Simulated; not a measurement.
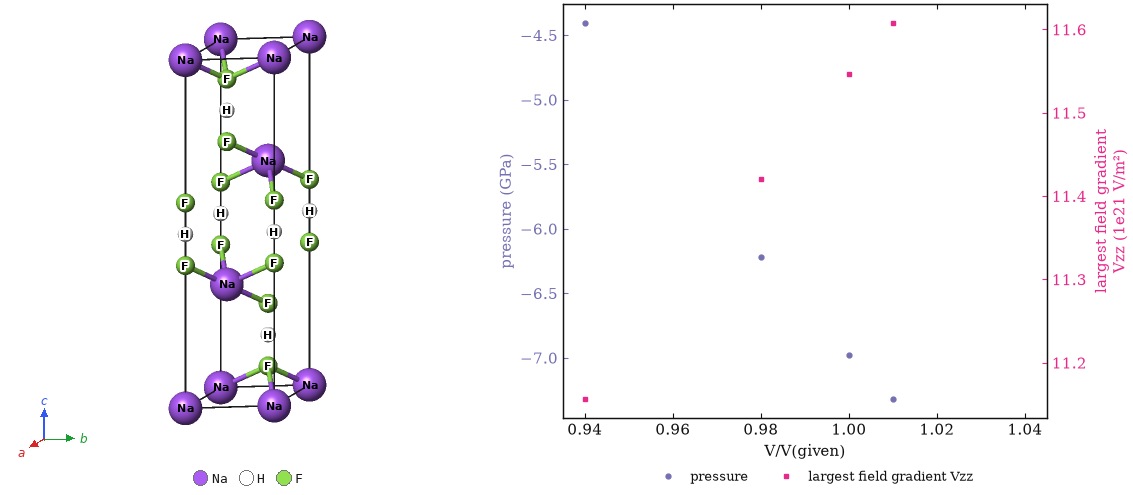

Plotted: pressure and largest field gradient Vzz against V/V(given) for NaHF₂, space group R-3m (No. 166). The conventional cell is drawn beside the plot.

Cell as given: a = 5.050 Å, b = 5.050 Å, c = 5.050 Å, α = 40.03°, β = 40.03°, γ = 40.03°; 4 atoms.

Computed with an electronic-structure code: periodic Kohn-Sham DFT of a crystal at fixed atoms, scaled to the stated factor times the given cell; pressure positive in compression. Level: LDA.

method all-electron PAW; relativity scalar; k mesh 10×10×10; occupations Fermi–Dirac; smearing width 0.02 eV; nucleus Gaussian.

V(given) is 12.00 Å³/atom.

The point at V/V(given) 1.04 is left out of the plot. What does the calculation give there?

```tsv
V/V(given)	pressure (GPa)	largest field gradient Vzz (1e21 V/m²)
1.04	-8.232	11.787
```

Limits of the calculation: the volumes run don't bracket the minimum of the energy, so any equilibrium value is extrapolated; the atomic fractions, and in a volume scan the shape, are frozen while scaling, which makes layered, chain and framework solids too stiff.

Run times: 5 timed runs behind this (inputs of 4 atoms) took 36 to 52 s of wall time each (median 37 s), on one thread of Arm Neoverse V1. Launch command: `dft run input.yaml --threads 1 --pin off --max-ram 4096MiB --backend cpu --events-out ev --progress --plain --runs-dir out`. The hosts were shared, so the times are rough. The program was a development build.
